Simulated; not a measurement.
## Mending a single-point calculation on TiSi$_{2}$

System: TiSi$_{2}$ (6 atoms in the cell).
Method of the first run: DFT, PBE, plane waves, PAW, no spin polarisation.

The structure derives from a Materials Project entry. Some settings of this run were made unusual or wrong on purpose. Text and figures count atoms from 1; the logs count them from 0 in places.

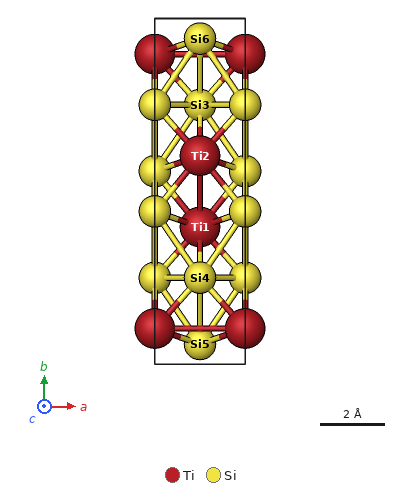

**Figure 1.** The structure as given in the input (ball-and-stick view of the cell 2 times as large as that of the calculation, set on its symmetry axes, along the c axis; atoms are numbered from 1 in the order of the input). Near neighbours in the crystal (not all of them lie inside the picture): Ti has 10 Si at 2.06 to 2.24 Å and 6 Ti at 2.65 to 2.85 Å; Si has 8 Si at 2.01 to 2.52 Å and 4 Ti at 2.13 Å; Si has 6 Si at 1.90 to 2.52 Å and 6 Ti at 2.06 to 2.24 Å.

Input, the first run:
```yaml
crystal:
  lattice:
    - [1.41208402, -5.40742523, 0.0]
    - [1.41208402, 5.40742523, 0.0]
    - [0.0, 0.0, 2.85213918]
  atoms:
    - { symbol: Ti, position: [0.10311808, 0.89688192, 0.25] }
    - { symbol: Ti, position: [0.89688192, 0.10311808, 0.75] }
    - { symbol: Si, position: [0.75031482, 0.24968518, 0.25] }
    - { symbol: Si, position: [0.24968518, 0.75031482, 0.75] }
    - { symbol: Si, position: [0.44174855, 0.55825145, 0.25] }
    - { symbol: Si, position: [0.55825145, 0.44174855, 0.75] }
hamiltonian:
  xc: pbe
  pseudopotentials: { kind: paw }
kpoints:
  mp_grid: { grid: [8, 8, 8] }
scf:
  occupations: { method: fermi_dirac, width: 0.05 }
  max_iter: 50
output:
  forces: true
  stress: true
  eigenvalues: true
```

Command:
```bash
dft run input.yaml --threads 2 --pin off --max-ram 5632MiB --backend cpu --events-out ev --progress --plain --runs-dir out
```

Hardware: 2 threads of Arm Neoverse V1, 24 GiB of memory available, shared host.

Output, shortened to warnings, some set-up lines, iterations and results (the first run):
```
Basis set: ecut = 420 eV, 867 PW (Γ), exchange–correlation on 80×80×40 points (8 copies of the dense FFT grid, shifted against one another)
Symmetry: 8 space group operations
k-points: 105 of 512
Initial density: superposition of atomic densities (neutral atoms: chi_scale 0, normalization atom), corrected by the library's trained network
[...]
SCF iter   1: F=—  HF=-7518.228876 eV  |F-HF|=—  |Δ(HF+E_count)|=         —  Δρ=5.32e-2  dr2=1.15e0  ethr=1.77e-3  ⟨swp⟩=7.3  Hψ=14722  notcnv=0  defer=4
SCF iter   2: F=—  HF=-7517.976847 eV  |F-HF|=—  |Δ(HF+E_count)|=   2.52e-1  Δρ=3.14e-2  dr2=4.09e-1  ethr=1.77e-3  ⟨swp⟩=2.0  Hψ=4055  notcnv=0  defer=115
SCF iter   3: F=—  HF=-7517.838449 eV  |F-HF|=—  |Δ(HF+E_count)|=   1.38e-1  Δρ=2.96e-3  dr2=3.85e-3  ethr=1.02e-3  ⟨swp⟩=2.2  Hψ=4335  notcnv=0  defer=115
SCF iter   4: F=—  HF=-7517.836976 eV  |F-HF|=—  |Δ(HF+E_count)|=   1.47e-3  Δρ=4.20e-4  dr2=6.88e-5  ethr=9.63e-6  ⟨swp⟩=2.0  Hψ=4284  notcnv=0  defer=115
SCF iter   5: F=—  HF=-7517.837006 eV  |F-HF|=—  |Δ(HF+E_count)|=   2.98e-5  Δρ=8.26e-5  dr2=1.95e-6  ethr=1.72e-7  ⟨swp⟩=2.1  Hψ=3772  notcnv=0  defer=115
SCF iter   6: F=-7517.837005 eV  HF=-7517.837005 eV  |F-HF|=6.22e-8  |Δ(HF+E_count)|=   2.33e-7  Δρ=1.63e-5  dr2=7.96e-8  ethr=2.50e-10  ⟨swp⟩=10.3  Hψ=14046  notcnv=0
SCF 1 converged in 6 iterations: F = -7517.837005 eV  dr2 = 7.96e-8
SCF converged after 6 iterations
Free energy (F): -7517.837005 eV
Harris-Foulkes:  -7517.837005 eV  (|F-HF|=6.22e-8)
Internal energy: -7517.831402 eV  (E = F + TS)
E sigma→0 (E₀):  -7517.834204 eV
Entropy (-TS):   -0.005604 eV (-0.934 meV/atom)
Fermi energy:    25.796575 eV
--- Per-component energies (eV) ---
  E_band       = 275.168759
  E_kinetic    = 869.023647
  E_local      = -1330.972675  (includes V_loc(G=0)·N_el)
  E_nonlocal   = 159.553727
  E_hartree    = 731.195332
  E_xc         = -470.637270
  E_vxc        = -503.038622  (∫ρ·V_xc dr)
  E_paw        = -4168.722011  (= ΣΔE_a)
  E_vpaw       = -381.786077  (= ΣTr[D̂ρ^β])
  E_aug_tail   = 0.000278  (compensation charges beyond the density's cutoff)
  E_ewald      = -3307.272429
  E_smearing   = -0.005604  (= −TS)
  E_closure    = 0.000000  (closes the sum)
  Σ components = -7517.837005   (vs F -7517.837005, Δ=0.00e0)
--- Forces (eV/Å), atoms counted from 1 ---
  atom   1  Ti     0.00000000     3.46933327     0.00000000
  atom   2  Ti     0.00000000    -3.46933327     0.00000000
  atom   3  Si     0.00000000    -0.19138717     0.00000000
  atom   4  Si     0.00000000     0.19138717     0.00000000
  atom   5  Si     0.00000000     7.93134676     0.00000000
  atom   6  Si     0.00000000    -7.93134676     0.00000000
  max |Σ_I F_I| component: 0.00e0 eV/Å
--- Stress (GPa, compression-positive) ---
      369.876541       0.000000       0.000000
        0.000000     333.188096       0.000000
        0.000000       0.000000     411.861395
  P = ⅓ Tr σ = 371.6420 GPa (3716.420 kbar)
```

### What should be changed in this input?

This input holds a deliberate fault: a lattice far too small (`crystal.lattice`). The atoms are squeezed together and the pressure is enormous. The program still converged; that alone doesn't make its numbers results for the intended system.

A run of the same system that converges differs from this input as follows (lines with − go, lines with + come):
```diff
-    - [1.41208402, -5.40742523, 0.0]
-    - [1.41208402, 5.40742523, 0.0]
-    - [0.0, 0.0, 2.85213918]
+    - [1.765105025, -6.759281535, 0.0]
+    - [1.765105025, 6.759281535, 0.0]
+    - [0.0, 0.0, 3.56517397]
-  max_iter: 50
```

Output, shortened to warnings, some set-up lines, iterations and results (the second run):
```
Basis set: ecut = 420 eV, 1669 PW (Γ), exchange–correlation on 96×96×48 points (8 copies of the dense FFT grid, shifted against one another)
Symmetry: 8 space group operations
k-points: 105 of 512
Initial density: superposition of atomic densities (neutral atoms: chi_scale 0, normalization atom), corrected by the library's trained network
[...]
SCF iter   1: F=—  HF=-7545.972220 eV  |F-HF|=—  |Δ(HF+E_count)|=         —  Δρ=5.83e-3  dr2=4.41e-2  ethr=1.77e-3  ⟨swp⟩=6.2  Hψ=13761  notcnv=0
SCF iter   2: F=—  HF=-7545.967313 eV  |F-HF|=—  |Δ(HF+E_count)|=   4.91e-3  Δρ=2.36e-3  dr2=7.57e-3  ethr=1.10e-4  ⟨swp⟩=2.0  Hψ=4173  notcnv=0  defer=14
SCF iter   3: F=—  HF=-7545.966732 eV  |F-HF|=—  |Δ(HF+E_count)|=   5.82e-4  Δρ=6.01e-4  dr2=6.24e-4  ethr=1.89e-5  ⟨swp⟩=2.0  Hψ=3066  notcnv=0  defer=14
SCF iter   4: F=—  HF=-7545.966679 eV  |F-HF|=—  |Δ(HF+E_count)|=   5.24e-5  Δρ=1.21e-4  dr2=2.59e-5  ethr=1.56e-6  ⟨swp⟩=2.1  Hψ=3244  notcnv=0  defer=14
SCF iter   5: F=—  HF=-7545.966766 eV  |F-HF|=—  |Δ(HF+E_count)|=   8.67e-5  Δρ=2.59e-5  dr2=8.72e-7  ethr=6.47e-8  ⟨swp⟩=2.0  Hψ=3574  notcnv=0  defer=14
SCF iter   6: F=-7545.966766 eV  HF=-7545.966766 eV  |F-HF|=1.56e-8  |Δ(HF+E_count)|=   8.05e-9  Δρ=5.35e-6  dr2=3.19e-8  ethr=2.50e-10  ⟨swp⟩=6.4  Hψ=11603  notcnv=0
SCF 1 converged in 6 iterations: F = -7545.966766 eV  dr2 = 3.19e-8
SCF converged after 6 iterations
Free energy (F): -7545.966766 eV
Harris-Foulkes:  -7545.966766 eV  (|F-HF|=1.56e-8)
Internal energy: -7545.954793 eV  (E = F + TS)
E sigma→0 (E₀):  -7545.960780 eV
Entropy (-TS):   -0.011973 eV (-1.995 meV/atom)
Fermi energy:    12.973809 eV
--- Per-component energies (eV) ---
  E_band       = -223.607942
  E_kinetic    = 720.750739
  E_local      = -2069.718241  (includes V_loc(G=0)·N_el)
  E_nonlocal   = 118.715960
  E_hartree    = 900.640026
  E_xc         = -423.446673
  E_vxc        = -441.478301  (∫ρ·V_xc dr)
  E_paw        = -4147.078944  (= ΣΔE_a)
  E_vpaw       = -353.154536  (= ΣTr[D̂ρ^β])
  E_aug_tail   = 0.000284  (compensation charges beyond the density's cutoff)
  E_ewald      = -2645.817945
  E_smearing   = -0.011973  (= −TS)
  E_closure    = 0.000000  (closes the sum)
  Σ components = -7545.966766   (vs F -7545.966766, Δ=0.00e0)
--- Forces (eV/Å), atoms counted from 1 ---
  atom   1  Ti     0.00000000     0.00418855     0.00000000
  atom   2  Ti     0.00000000    -0.00418855     0.00000000
  atom   3  Si     0.00000000    -0.01111404     0.00000000
  atom   4  Si     0.00000000     0.01111404     0.00000000
  atom   5  Si     0.00000000     0.19233763     0.00000000
  atom   6  Si     0.00000000    -0.19233763     0.00000000
  max |Σ_I F_I| component: 0.00e0 eV/Å
--- Stress (GPa, compression-positive) ---
        1.825607       0.000000       0.000000
        0.000000       1.566442       0.000000
        0.000000       0.000000       2.170798
  P = ⅓ Tr σ = 1.8543 GPa (18.543 kbar)
```

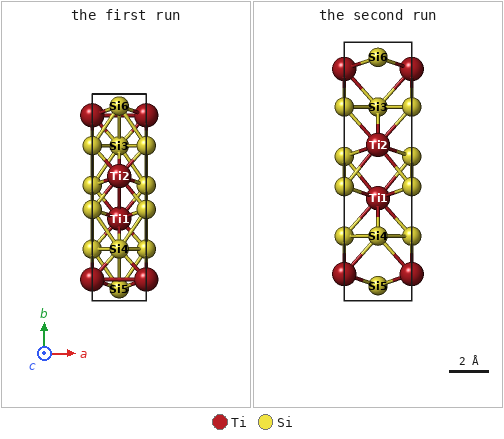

**Figure 2.** The two input geometries at one scale (ball-and-stick view of the cell 2 times as large as that of the calculation, set on its symmetry axes, along the c axis). The atoms keep their places relative to the cell (all moves are under 0.005 Å). Cell: a 2.824 → 3.530 Å (+25.0 %), b 10.815 → 13.519 Å (+25.0 %), c 2.852 → 3.565 Å (+25.0 %). Volume +95.3 %. Among the contacts that change: Ti1–Ti1 2.852 → 3.565 Å, Ti1–Ti2 2.647 → 3.309 Å, Si3–Si6 2.520 → 3.149 Å, Si3–Si5 2.506 → 3.133 Å.

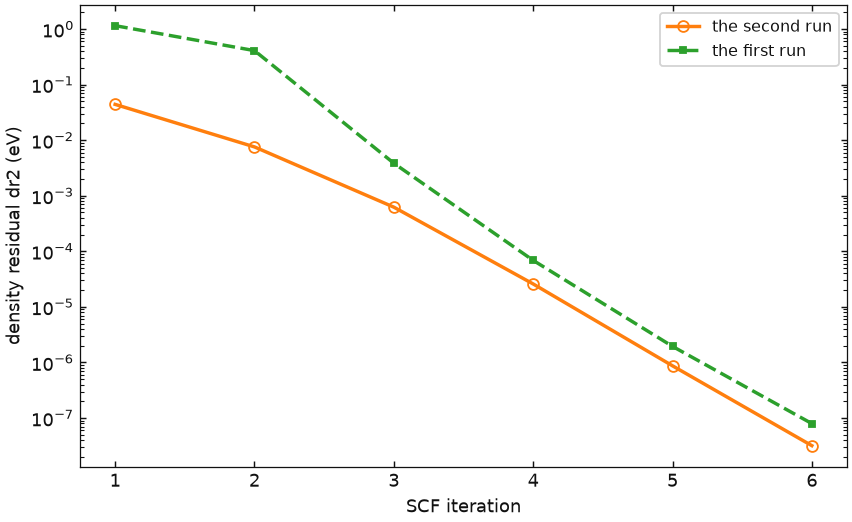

**Figure 3.** Convergence of the two runs: density residual dr2 against the SCF iteration. The second run takes 6 iterations in all, and the first run takes 6.

The two runs side by side:

```tsv
quantity	the first run	the second run
outcome	converged	converged
free energy per atom (eV)	−1252.9728	−1257.6611
energy per atom, smearing taken to zero (eV)	−1252.9724	−1257.6601
gap on the mesh (eV)	0.00	0.00
pressure (GPa)	371.64	1.85
volume per atom (Å³)	7.26	14.18
largest force (eV/Å)	7.931	0.192
SCF iterations	6	6
irreducible k-points	105	105
plane waves at Γ	867	1669
wall time (shared host)	3.9 s	6.8 s
```

With the same functional and potentials, the second run lies 4688.3 meV per atom lower. The pressure goes from 371.64 to 1.85 GPa. The largest force goes from 7.931 to 0.192 eV/Å. The volume per atom goes from 7.26 to 14.18 Å³. The number of SCF iterations is the same. The plane waves at Γ go from 867 to 1669. On the same kind of shared host the second run took about 1.7 times as long.
